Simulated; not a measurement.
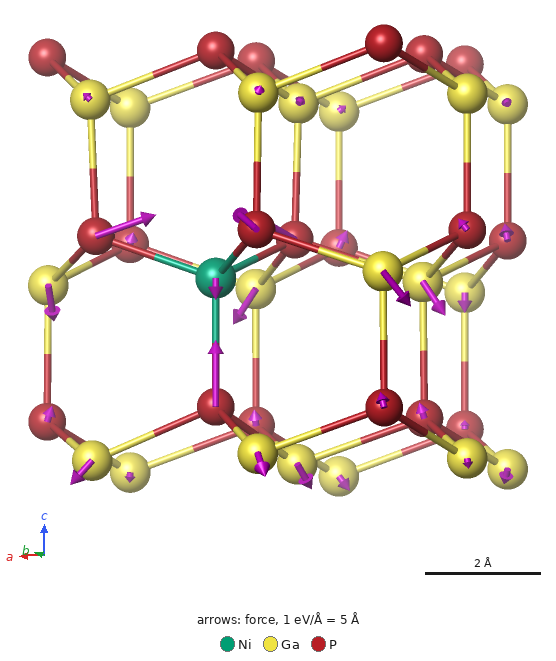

Starting geometry of a defect cell of composition Ga35NiP36 (cell charge +1) (coarse preliminary run) with the computed forces as purple arrows. A ball-and-stick model of the atoms within 5.8 Å of the atom that moves most (axes of the cell of the calculation), seen from a free direction.

Case: Ni on a Ga site (b), charge +1, atoms relaxed at the host's cell.

Method: DFT PBE, scalar-relativistic, plane waves, PAW. (plane-wave cutoff 420 eV; k-point mesh 1 × 1 × 1; occupations gaussian; smearing width 0.01 eV; collinear spin; atoms relaxed in a fixed cell; force threshold 0.025 eV/Å; at most 45 steps)

Is this structure relaxed? If not, where do the atoms go?

Answer. It isn't relaxed: the largest force vector, on a P atom, is 0.24 eV/Å. The final displacements follow the starting forces only in part (cosine between the two patterns 0.63). The energy falls by 0.141 eV per cell of the calculation in 4 geometry steps. Largest force component: 0.24 eV/Å at the start, 0.0088 eV/Å at the end. The largest moves, 0.087 Å, are those of P atoms. By element the largest moves are P 0.087 Å, Ni 0.045 Å, Ga 0.039 Å. The cell stays as it was. Near-neighbour distances that change, for instance: Ga–P 2.392 → 2.440 Å, Ni–P 2.256 → 2.215 Å, Ni–P 2.263 → 2.232 Å, Ga–P 2.404 → 2.431 Å. Among the angles between lasting bonds that change: Ni–P–Ga 111.9° → 116.8°, P–Ni–P 109.4° → 106.3°, P–Ni–P 109.5° → 112.5°. The program noted that the starting moments weren't kept.

Limits of the set-up: the cell is charged, on a uniform background, and energies carry no finite-size correction.

Timing: the PBE relaxation behind this (72 atoms in its input) took 5.7 min on 4 threads of Arm Neoverse V1, with a peak memory of 3.4 GiB. Launch command: `dft run input.yaml --threads 4 --pin off --max-ram 8192MiB --backend cpu --events-out ev --progress --plain --runs-dir out`. The machine was shared with other jobs. The program was a development build.
